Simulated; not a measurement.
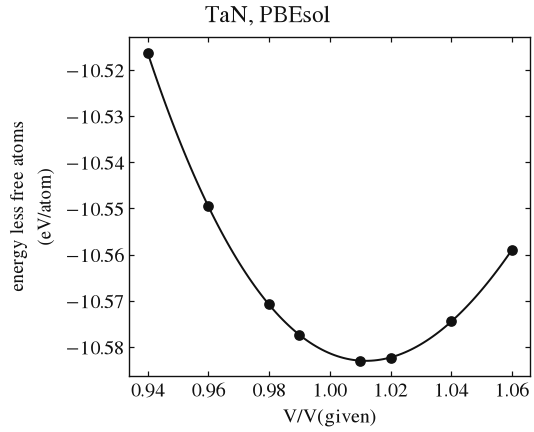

Plotted: energy less free atoms against V/V(given) for TaN, space group Fm-3m (No. 225).

The given structure:
```xyz
2
Lattice="0.0000 2.1790 2.1790 2.1790 0.0000 2.1790 2.1790 2.1790 0.0000" Properties=species:S:1:pos:R:3 pbc="T T T"
Ta    2.1790    2.1790    2.1790
N     0.0000    0.0000    0.0000
```

Computed with an electronic-structure code: periodic Kohn-Sham DFT of a crystal at fixed atoms, scaled to the stated factor times the given cell; pressure positive in compression, energy less spherical unpolarised free atoms. Level: PBEsol.

| setting | value |
| --- | --- |
| method | all-electron LAPW |
| relativity | scalar |
| k mesh | 9×9×9 |
| occupations | Fermi–Dirac |
| smearing width | 0.02 eV |
| basis error target | 0.5 (meV/atom) |
| nucleus | Gaussian |

V(given) is 10.35 Å³/atom.

From this curve and the settings, what does the calculation give for the pressure at the same points?

The pressure falls from 30.7 GPa at V/V(given) 0.94 to −14.9 GPa at 1.06, and changes sign near 1.01.

| V/V(given) | pressure (GPa) |
| --- | --- |
| 0.94 | 30.7 |
| 0.96 | 20.9 |
| 0.98 | 12.2 |
| 0.99 | 8.1 |
| 1.01 | 0.7 |
| 1.02 | −2.8 |
| 1.04 | −9.1 |
| 1.06 | −14.9 |

Caveats: no spin-orbit coupling on heavy atoms.

Time and hardware: 7 timed runs behind this (inputs of 2 atoms) took 14 to 15 s of wall time each (median 15 s), on one thread of Arm Neoverse V2. Launch command: `dft run input.yaml --threads 1 --pin off --max-ram 3072MiB --backend cpu --events-out ev --progress --plain --runs-dir out`. The hosts were shared, and the program was a development build.
